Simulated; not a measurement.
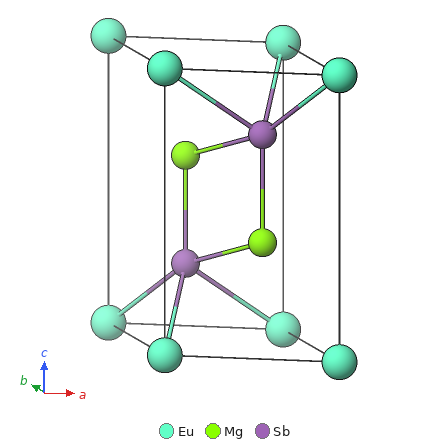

System: EuMg₂Sb₂, space group P-3m1 (No. 164). The picture shows the cell.

The given structure:
```xyz
5
Lattice="4.7362 0.0000 0.0000 -2.3681 4.1017 0.0000 0.0000 0.0000 7.7655" Properties=species:S:1:pos:R:3 pbc="T T T"
Eu    0.0000    0.0000    0.0000
Mg    0.0000    2.7345    4.8883
Mg    2.3681    1.3672    2.8772
Sb    2.3681    1.3672    5.8036
Sb    0.0000    2.7345    1.9620
```

Input of one of the runs behind the figure:
```
crystal:
  lattice:
    - [4.7362249853, 0.0, 0.0]
    - [-2.3681124927, 4.1016911553, 0.0]
    - [0.0, 0.0, 7.7655390895]
  atoms:
    - { symbol: Eu, position: [0.0, 0.0, 0.0] }
    - { symbol: Mg, position: [0.3333333333, 0.6666666667, 0.629490844] }
    - { symbol: Mg, position: [0.6666666667, 0.3333333333, 0.370509156] }
    - { symbol: Sb, position: [0.6666666667, 0.3333333333, 0.7473503292] }
    - { symbol: Sb, position: [0.3333333333, 0.6666666667, 0.2526496708] }
basis:
  ecutwfc: 420
  ecutrho_ratio: 4
kpoints:
  mp_grid: { grid: [6, 6, 4] }
hamiltonian:
  xc: pbe
  hubbard: { sites: [{ species: Eu, l: f, u_eff: 6.0 }] }
scf:
  occupations: { method: gaussian, width: 0.05 }
output:
  forces: true
  stress: true
  eigenvalues: true
  populations: true
  hubbard: { sites: [{ species: Eu, l: f }] }
```

Launched with:
```bash
dft run input.yaml --threads 4 --pin off --max-ram 7168MiB --backend cpu --events-out ev --progress --plain --runs-dir out
```

Method: plane-wave density functional theory, PAW datasets, Gaussian smearing 0.05 eV: magnetic starts at the geometry given; energies counted from the first row's state on a like mesh; signs (u up, d down) over the magnetic atoms in order. Level: PBE+U, collinear spin. Hubbard U_eff: Eu 6 eV.

PAW set soft_2; wave cutoff 420 eV; k mesh of first row 6×6×4.

Key: 1 = ferromagnetic (signs u); 2 = no spin polarisation; 3 = small parallel starting moments (signs u).

What does the calculation give for the energy relative to the first start of each magnetic start?

Among these starts the lowest are no. 1 and no. 3, which are equal within what the calculation resolves; no. 2 is 1772 meV/atom higher. In rising order: no. 1 (0), no. 3 (0), no. 2 (1772), in meV/atom. The largest moment, in μB, is 6.947 for no. 1, 0.000 for no. 2 and 6.947 for no. 3. The pressure, in GPa, is 0.00 for no. 1, −1.81 for no. 2 and 0.00 for no. 3. The gap on the k mesh, in eV, is 0.523 for no. 1, 0.000 for no. 2 and 0.523 for no. 3.

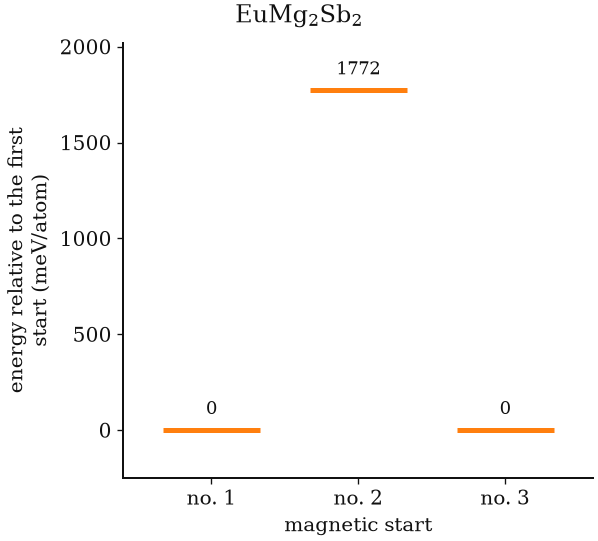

Wall time of the runs with 5 atoms in the input, where recorded: PBE+U single point (2 runs), 6 to 9.4 s each; PBE+U fixed-volume relaxation, 16 s. They ran on 4 threads of Arm Neoverse V2. Each time covers all that its run computed. The hosts were shared with other jobs. The program was a development build.
